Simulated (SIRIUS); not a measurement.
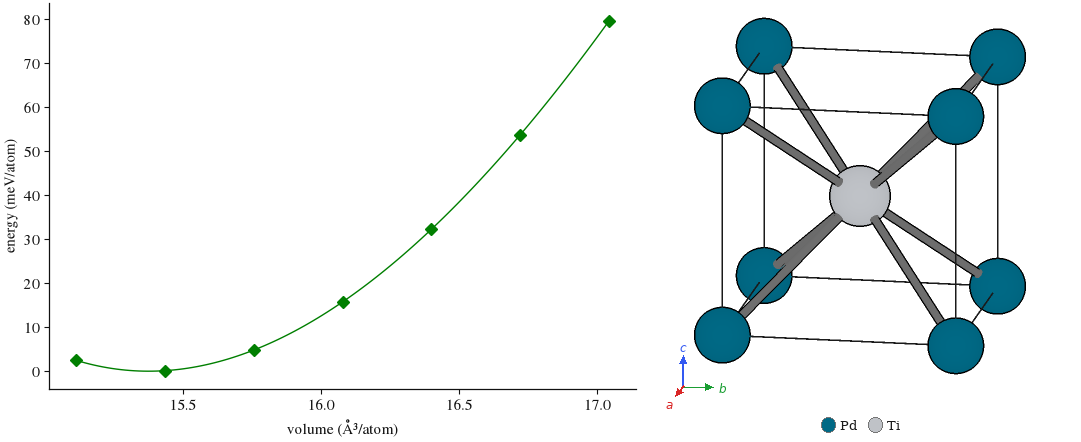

Plotted: energy against volume for TiPd, space group Pm-3m (No. 221). The conventional cell is drawn beside the plot.

Cell as given: a = 3.180 Å, b = 3.180 Å, c = 3.180 Å, α = 90.00°, β = 90.00°, γ = 90.00°; 2 atoms.

Calculation (SIRIUS 7.12.0): plane-wave DFT, no spin polarisation; energies at scaled volumes of the given cell, shape and fractions fixed, counted from the fit's minimum, third-order Birch-Murnaghan fit. Level: PBEsol.

k mesh 8×8×8; occupations Fermi–Dirac; smearing width 0.05 eV; potentials dojo sr pbesol 0.4.1 standard; wave cutoff 1152 eV; density cutoff 4606 eV.

This calculation gives: equilibrium volume 15.38 Å³/atom and bulk modulus 171 GPa.

Now Pd is replaced by Au on all its sites, which gives TiAu in the same structure. What happens?

The equilibrium volume rises from 15.38 to 16.64 Å³/atom (+8.2 %) and the bulk modulus falls from 171 to 160 GPa (−6.4 %).

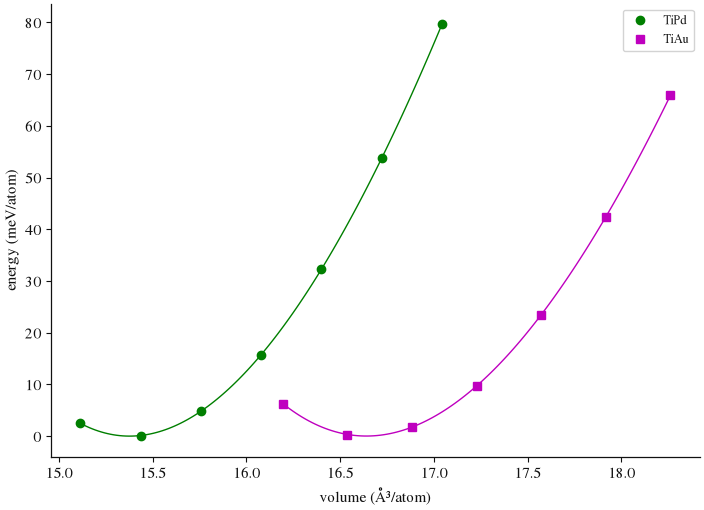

The two results together.

For TiAu, limits of the calculation: spin-orbit coupling left out, heavy elements.

V0 and the bulk modulus come from third-order Birch–Murnaghan fits.

Timing: of two timed runs behind this (PBEsol equation of state; inputs of 2 atoms), the shorter took 6.3 min of wall time and the longer 8.2 min, on one thread of Arm Neoverse V2 or Intel Xeon Platinum 8259CL (Skylake/Cascade Lake). The hosts were shared with other jobs, which can slow a run.
